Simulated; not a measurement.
## Single-point calculation of SnO2 (part 2 of 2)

The same run, continued: SnO2 (48 atoms in the cell); DFT PBE, scalar-relativistic, plane waves, PAW, no spin polarisation; cutoff 420 eV, 2×2×1 k-mesh, Gaussian smearing of 0.05 eV. The structure derives from a Materials Project entry.

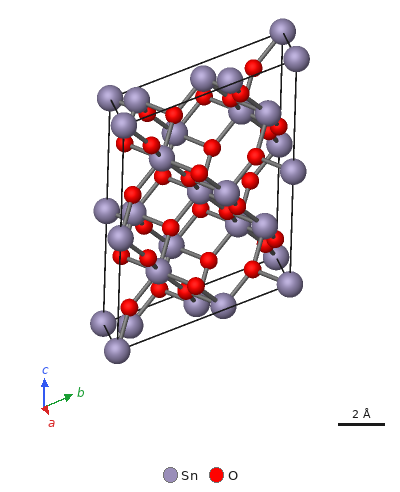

Fig. 1: The structure as given in the input (ball-and-stick view of the cell of the calculation, seen at an oblique angle). An atom can appear more than once, as a periodic image.

What the program printed, continued
```
  k-point 0: bands = ["-13.4340", "-13.4340", "-13.4087", "-13.3919", "-13.3697", "-13.3697", "-13.3565", "-13.3565", "-13.3565", "-13.3565", "-13.2600", "-13.2055", "-13.2055", "-13.1814", "-13.1814", "-13.0809", "-13.0809", "-12.9698", "-12.9698", "-12.9163", "-12.9163", "-12.7534", "-12.7534", "-12.7534", "-12.7534", "-12.7485", "-12.7485", "-12.7331", "-12.7331", "-12.6899", "-12.6633", "-12.6633", "-12.6383", "-12.6383", "-12.6222", "-12.6222", "-12.6005", "-12.6003", "-12.5929", "-12.5929",
      "-12.5675", "-12.5675", "-12.5672", "-12.5672", "-12.5591", "-12.5591", "-12.5591", "-12.5591", "-12.5025", "-12.5025", "-12.4884", "-12.4884", "-12.4884", "-12.4884", "-12.4867", "-12.4867", "-12.4832", "-12.4832", "-12.4768", "-12.4768", "-12.4619", "-12.4619", "-12.4596", "-12.4460", "-12.4460", "-12.4460", "-12.4460", "-12.4456", "-12.4454", "-12.4448", "-12.4448", "-12.4441", "-12.4441", "-12.4431", "-12.4431", "-12.4421", "-12.4421", "-12.4175", "-12.4125", "-12.4125",
      "-11.3791", "-10.6019", "-10.6019", "-10.1971", "-10.1971", "-10.1971", "-10.1971", "-10.0872", "-10.0872", "-9.6360", "-9.6360", "-9.5648", "-9.5648", "-9.5588", "-9.5588", "-9.3552", "-9.3552", "-9.2636", "-9.2636", "-8.7197", "-8.4908", "-8.4908", "-8.2609", "-8.2609", "-8.2609", "-8.2609", "-8.1839", "-8.1839", "-8.0478", "-7.7974", "-7.7974", "-7.7923", "-0.4840", "-0.4840", "0.0458", "0.0458", "0.4987", "0.4987", "0.7299", "0.7299",
      "0.7299", "0.7299", "1.3653", "1.3653", "1.5050", "1.5050", "2.1014", "2.2948", "2.2951", "2.3138", "2.3138", "2.7552", "2.7552", "2.9360", "3.3199", "3.3199", "3.3199", "3.3199", "3.5681", "3.5681", "3.6072", "3.6080", "3.6286", "3.6286", "4.0289", "4.0289", "4.0595", "4.0595", "4.0855", "4.0855", "4.0855", "4.0855", "4.2880", "4.2880", "4.3368", "4.3368", "4.4537", "4.4537", "4.8118", "4.8118",
      "5.3316", "5.4789", "5.4789", "5.7500", "5.7500", "5.7719", "5.7719", "5.7719", "5.7719", "5.8616", "5.8616", "5.9183", "5.9183", "5.9829", "6.0233", "6.0233", "6.1372", "6.1372", "6.2090", "6.2090", "6.2436", "6.2436", "6.2617", "6.2617", "6.3323", "6.3323", "6.3546", "6.3555", "6.3774", "6.3774", "6.3774", "6.3774", "6.4472", "6.4472", "6.5393", "6.5393", "6.6294", "6.6297", "6.6315", "6.6315",
      "6.7257", "6.7257", "6.7257", "6.7257", "6.8356", "6.8356", "6.9674", "6.9674", "8.6583", "11.6104", "11.6104", "11.9935", "11.9935", "12.3202", "12.3202", "12.3202", "12.3202", "12.5801", "12.8982", "12.8982", "13.2583", "13.2583", "14.3674", "14.3674", "14.7294", "14.7294", "14.9780", "14.9780", "15.3027", "15.3027", "15.3027", "15.3027", "15.6605", "15.6605", "15.6911", "15.6911", "15.7398", "15.7398", "16.0853", "16.0853",
      "16.4458"]
  k-point 1: bands = ["-13.5115", "-13.5115", "-13.4266", "-13.4266", "-13.3679", "-13.3679", "-13.3549", "-13.3549", "-13.2591", "-13.2591", "-13.2040", "-13.2040", "-13.1480", "-13.1480", "-13.0685", "-13.0685", "-13.0661", "-13.0661", "-12.9096", "-12.9096", "-12.8774", "-12.8774", "-12.8738", "-12.8738", "-12.8406", "-12.8406", "-12.6930", "-12.6930", "-12.6604", "-12.6604", "-12.6529", "-12.6529", "-12.6389", "-12.6389", "-12.6181", "-12.6181", "-12.6085", "-12.6085", "-12.6051", "-12.6051",
      "-12.5951", "-12.5951", "-12.5514", "-12.5514", "-12.5496", "-12.5496", "-12.5366", "-12.5366", "-12.5268", "-12.5268", "-12.5136", "-12.5136", "-12.4923", "-12.4923", "-12.4661", "-12.4661", "-12.4625", "-12.4625", "-12.4625", "-12.4625", "-12.4620", "-12.4620", "-12.4620", "-12.4620", "-12.4596", "-12.4596", "-12.4580", "-12.4580", "-12.4561", "-12.4561", "-12.4486", "-12.4486", "-12.4285", "-12.4285", "-12.4285", "-12.4285", "-12.4175", "-12.4175", "-12.4159", "-12.4159",
      "-11.0403", "-11.0403", "-10.4877", "-10.4877", "-10.1171", "-10.1171", "-10.0266", "-10.0266", "-9.9972", "-9.9972", "-9.6225", "-9.6225", "-9.5075", "-9.5075", "-9.2830", "-9.2830", "-9.0971", "-9.0971", "-9.0242", "-9.0242", "-8.9196", "-8.9196", "-8.6959", "-8.6959", "-7.9972", "-7.9972", "-7.9142", "-7.9142", "-7.8488", "-7.8488", "-7.7893", "-7.7893", "-0.5475", "-0.5475", "0.0451", "0.0451", "0.2254", "0.2254", "0.5496", "0.5496",
      "1.0898", "1.0898", "1.2057", "1.2057", "1.4790", "1.4790", "2.2204", "2.2204", "2.7594", "2.7594", "2.7826", "2.7826", "2.9263", "2.9263", "3.0256", "3.0256", "3.0766", "3.0766", "3.2678", "3.2678", "3.4701", "3.4701", "3.5014", "3.5014", "3.8668", "3.8668", "4.1576", "4.1576", "4.4267", "4.4267", "4.6551", "4.6551", "4.7108", "4.7108", "4.8533", "4.8533", "4.8614", "4.8614", "5.1473", "5.1473",
      "5.1662", "5.1662", "5.2125", "5.2125", "5.3312", "5.3312", "5.4459", "5.4459", "5.4940", "5.4940", "5.5556", "5.5556", "5.7503", "5.7503", "5.8686", "5.8686", "6.0144", "6.0144", "6.1711", "6.1711", "6.2544", "6.2544", "6.2832", "6.2832", "6.3026", "6.3026", "6.3126", "6.3126", "6.4256", "6.4256", "6.5566", "6.5566", "6.5619", "6.5619", "6.5627", "6.5627", "6.6173", "6.6173", "6.6709", "6.6709",
      "6.6964", "6.6964", "6.7152", "6.7152", "6.8242", "6.8242", "6.9646", "6.9646", "10.3350", "10.3350", "11.6464", "11.6464", "11.9792", "11.9792", "12.3599", "12.3599", "13.0891", "13.0891", "13.1048", "13.1048", "13.1416", "13.1416", "13.7639", "13.7639", "14.6914", "14.6914", "15.1277", "15.1277", "15.3641", "15.3641", "15.6350", "15.6350", "15.6396", "15.6396", "15.6663", "15.6663", "15.8516", "15.8516", "15.9601", "15.9601",
      "15.9799"]
  k-point 2: bands = ["-13.5674", "-13.5674", "-13.4340", "-13.4340", "-13.3697", "-13.3697", "-13.2998", "-13.2998", "-13.2055", "-13.2055", "-13.1814", "-13.1814", "-13.1377", "-13.1377", "-13.0810", "-13.0810", "-13.0160", "-13.0160", "-12.9698", "-12.9698", "-12.9163", "-12.9163", "-12.8336", "-12.8336", "-12.7739", "-12.7739", "-12.7485", "-12.7485", "-12.7331", "-12.7331", "-12.6633", "-12.6633", "-12.6410", "-12.6410", "-12.6383", "-12.6383", "-12.6222", "-12.6222", "-12.6164", "-12.6164",
      "-12.5929", "-12.5929", "-12.5675", "-12.5675", "-12.5672", "-12.5672", "-12.5599", "-12.5599", "-12.5025", "-12.5025", "-12.4867", "-12.4867", "-12.4832", "-12.4832", "-12.4768", "-12.4768", "-12.4741", "-12.4741", "-12.4724", "-12.4724", "-12.4665", "-12.4665", "-12.4619", "-12.4619", "-12.4448", "-12.4448", "-12.4442", "-12.4442", "-12.4431", "-12.4431", "-12.4421", "-12.4421", "-12.4386", "-12.4386", "-12.4273", "-12.4273", "-12.4125", "-12.4125", "-12.4014", "-12.4014",
      "-10.6929", "-10.6929", "-10.6019", "-10.6019", "-10.5170", "-10.5170", "-10.0872", "-10.0872", "-9.6360", "-9.6360", "-9.5648", "-9.5648", "-9.5588", "-9.5588", "-9.3552", "-9.3552", "-9.2637", "-9.2637", "-9.1748", "-9.1748", "-8.6213", "-8.6213", "-8.4908", "-8.4908", "-8.2565", "-8.2565", "-8.1839", "-8.1839", "-7.7974", "-7.7974", "-7.4980", "-7.4980", "-0.4841", "-0.4841", "-0.2391", "-0.2391", "0.0458", "0.0458", "0.4987", "0.4987",
      "1.3653", "1.3653", "1.5050", "1.5050", "1.5873", "1.5873", "1.9143", "1.9143", "2.3138", "2.3138", "2.4782", "2.4782", "2.7552", "2.7552", "3.4858", "3.4858", "3.5682", "3.5682", "3.6286", "3.6286", "3.6589", "3.6589", "4.0289", "4.0289", "4.0595", "4.0595", "4.2198", "4.2198", "4.2875", "4.2875", "4.2880", "4.2880", "4.3368", "4.3368", "4.4537", "4.4537", "4.8121", "4.8121", "4.8772", "4.8772",
      "5.0329", "5.0329", "5.3628", "5.3628", "5.4789", "5.4789", "5.6412", "5.6412", "5.7500", "5.7500", "5.8616", "5.8616", "5.8640", "5.8640", "5.9183", "5.9183", "6.0062", "6.0062", "6.0233", "6.0233", "6.1367", "6.1367", "6.1844", "6.1844", "6.2086", "6.2086", "6.2436", "6.2436", "6.2617", "6.2617", "6.3323", "6.3323", "6.4472", "6.4472", "6.4907", "6.4907", "6.5393", "6.5393", "6.6315", "6.6315",
      "6.7302", "6.7302", "6.8356", "6.8356", "6.8778", "6.8778", "6.9679", "6.9679", "11.2757", "11.2757", "11.3283", "11.3283", "11.6104", "11.6104", "11.9935", "11.9935", "12.8982", "12.8982", "13.1459", "13.1459", "13.2583", "13.2583", "14.3676", "14.3676", "14.7295", "14.7295", "14.7601", "14.7601", "14.9780", "14.9780", "15.6605", "15.6605", "15.6911", "15.6911", "15.7395", "15.7395", "16.0853", "16.0853", "16.1678", "16.1678",
      "16.3892"]
```

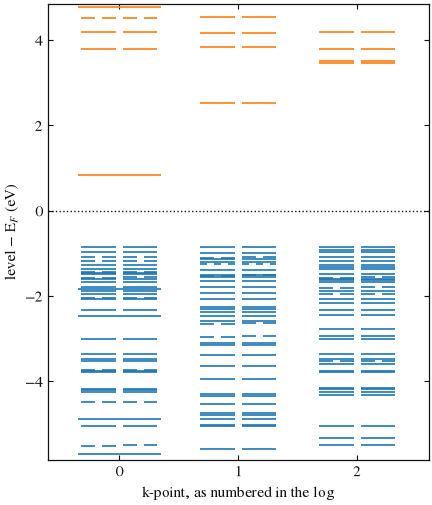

Fig. 2: Kohn–Sham levels near the Fermi level (dotted) at the few k-points that the log prints; levels within 0.02 eV of each other stand side by side. Among these points the highest filled and lowest empty levels are 1.69 eV apart, which is the gap on the mesh.

Key numbers

- outcome: converged
- space group (tolerance 0.01 Å): I4₁/amd (141)
- electrons treated: 416
- free energy: −114540.5205 eV
- Fermi energy: 7.814 eV
- gap on the k-point mesh: 1.69 eV
- largest force (length of the vector): 0.034 eV/Å
- wall time: 7.2 s (CPU time 28 s)
- peak memory: 2.4 GiB

Remarks

The mesh needn't hold the band edges, so the true gap of this method can differ. The k-point mesh may be coarse for a cell of this size, so the results may not be converged.

Hardware: 4 threads of Arm Neoverse V2. The host was shared with other jobs. The program was a development build.
